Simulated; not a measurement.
# Calculations on Al3Ni2

Part 1: Relaxation

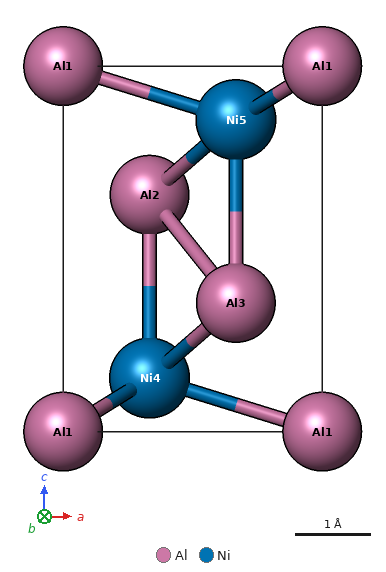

Starting structure of solid Al$_{3}$Ni$_{2}$ (set up in P-3m1). The picture is a ball-and-stick view of the cell of the calculation, seen along the b axis.

The calculation used DFT PBEsol, scalar-relativistic, plane waves, PAW.

Input
```yaml
crystal:
  lattice:
    - [3.9941957288, 0.0, 0.0]
    - [-1.9970978644, 3.4590749688, 0.0]
    - [0.0, 0.0, 4.880862]
  atoms:
    - { symbol: Al, position: [0.0, 0.0, 0.0] }
    - { symbol: Al, position: [0.33333333, 0.66666667, 0.648083] }
    - { symbol: Al, position: [0.66666667, 0.33333333, 0.351917] }
    - { symbol: Ni, position: [0.33333333, 0.66666667, 0.146572] }
    - { symbol: Ni, position: [0.66666667, 0.33333333, 0.853428] }
basis:
  ecutwfc: 420
kpoints:
  mp_grid: { grid: [12, 12, 8] }
hamiltonian:
  xc: pbesol
scf:
  occupations: { method: gaussian, width: 0.1 }
output:
  forces: true
  stress: true
  eigenvalues: true
  write_density: true
  write_potential: true
  elf: true
  volumetric_format: npy
relax:
  adjacent_minimum: "off"
  f_tol: 0.005
  max_steps: 80
  cell: { stress_tol: 0.05 }
```

Launched with:
```bash
dft run input.yaml --threads 1 --pin off --max-ram 2560MiB --backend cpu --events-out ev --progress --plain --runs-dir out
```

Question: Predict the outcome.

Answer: The energy falls by 0.3 meV per atom in 2 accepted moves (3 points after the start). Largest force component: 0.048 eV/Å at the start, 0.0011 eV/Å at the end. Pressure: −0.04 GPa at the start and 0.00 GPa at the end. The SCF was repeated once at an unchanged geometry on a basis and grid sized afresh for the cell, which shifted the energy by less than 0.05 meV per atom at most. The largest moves relative to the cell, 0.005 Å, are those of Ni4 and Ni5. Ni4 goes along −c. By element the largest moves are Ni 0.005 Å, Al 0.001 Å. The drawn cell changes at constant volume: a = b 3.994 → 4.003 Å (+0.2 %), c 4.881 → 4.859 Å (−0.4 %). Among the contacts that change: Al2–Ni4 2.433 → 2.419 Å, Al2–Ni4 (another image) 2.448 → 2.440 Å, Al2–Ni5 2.514 → 2.520 Å. The space group stays P-3m1 (No. 164).

History of the run:

| step | E − E(0), meV/atom | largest force component, eV/Å | pressure, GPa | volume, Å³/atom | note |
| --- | --- | --- | --- | --- | --- |
| 0 | 0.00 | 0.0478 | -0.04 | 13.487 |  |
| 1 | -0.25 | 0.0303 | -0.02 | 13.487 |  |
| 2 | -0.33 | 0.0011 | 0.00 | 13.488 |  |
| 3 | -0.34 | 0.0011 | 0.00 | 13.488 | same geometry, new basis |

Part 2: Scan

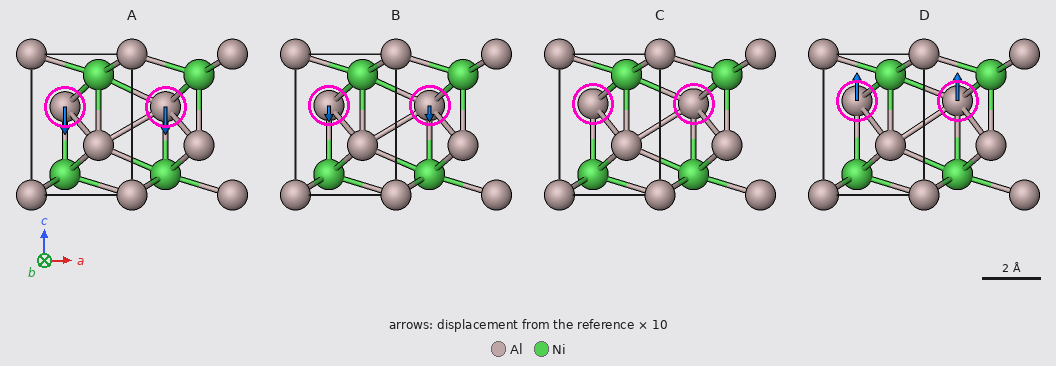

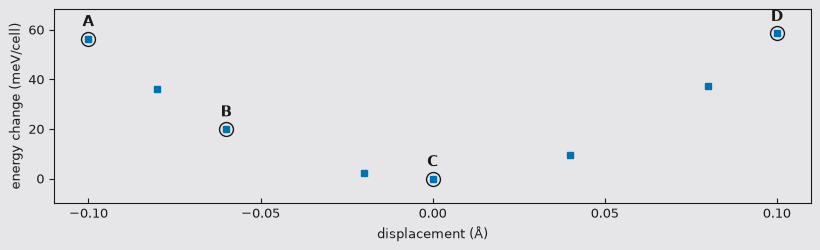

A crystal of Al3Ni2 (P-3m1): an Al atom (one in each cell of 5 atoms) is moved towards the nearest copy of atom 4 (Ni) at 2.419 Å, all else fixed. The lettered frames are marked on the plot. A ball-and-stick model of the cell of the calculation, repeated 2 × 1 × 1 with one cell outlined, seen along the b axis. The ringed atoms are those of the scanned coordinate. Blue arrows: displacements from the reference.

The calculation used DFT PBEsol, scalar-relativistic, plane waves, PAW. Set-up: plane-wave cutoff 420 eV; k-point mesh 12 × 12 × 10; occupations gaussian; smearing width 0.15 eV; no spin polarisation. Energies (free energies at the smearing named) are counted from the relaxed crystal.

Read off the main features of the energy profile.

Of the computed points the lowest is at the displacement 0.00 Å, 0.0 meV/cell. The end points stand at 56.4 meV/cell (−0.10 Å) and 58.5 meV/cell (0.10 Å). A fit over the points gives a curvature at zero of about 11 eV/Å². The well is nearly symmetric. At the highest point the shortest interatomic distance is 2.32 Å, against 2.42 Å in the reference. The distortion takes the space group from P-3m1 to P3m1.

Part 3: Scan

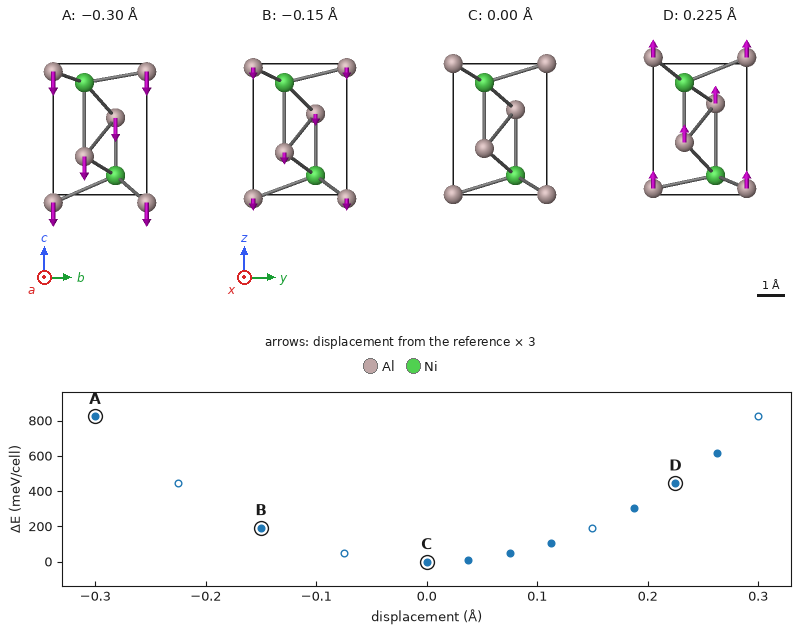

Solid Al$_{3}$Ni$_{2}$ (P-3m1): the whole Al sublattice is shifted rigidly, along Cartesian [0 0 1], all else fixed. The lettered frames are marked on the plot. Hollow markers are points alike by symmetry, not computed again. A ball-and-stick model of the cell of the calculation, repeated 2 × 1 × 1 with one cell outlined, seen along the a axis. Purple arrows: displacements from the reference.

Theory: DFT PBEsol, scalar-relativistic, plane waves, PAW. (plane-wave cutoff 420 eV; k-point mesh 12 × 12 × 10; occupations gaussian; smearing width 0.15 eV; no spin polarisation). Energies (free energies at the smearing named) are counted from the relaxed crystal.

Describe the profile.

Of the computed points the lowest is at the displacement 0.00 Å, 0 meV/cell. A fit over the points gives a curvature at zero of about 17 eV/Å² per cell. The well is symmetric. At the highest point the shortest interatomic distance is 2.12 Å, against 2.42 Å in the reference. The distortion takes the space group from P-3m1 to P3m1.

Wall time of the runs with 5 atoms in the input, where recorded: PBEsol single point (16 runs), 22 to 36 s each; PBEsol cell relaxation, 57 s. They ran on one thread of Arm Neoverse V2. This isn't a like-for-like benchmark. The hosts were shared, and the program was a development build.
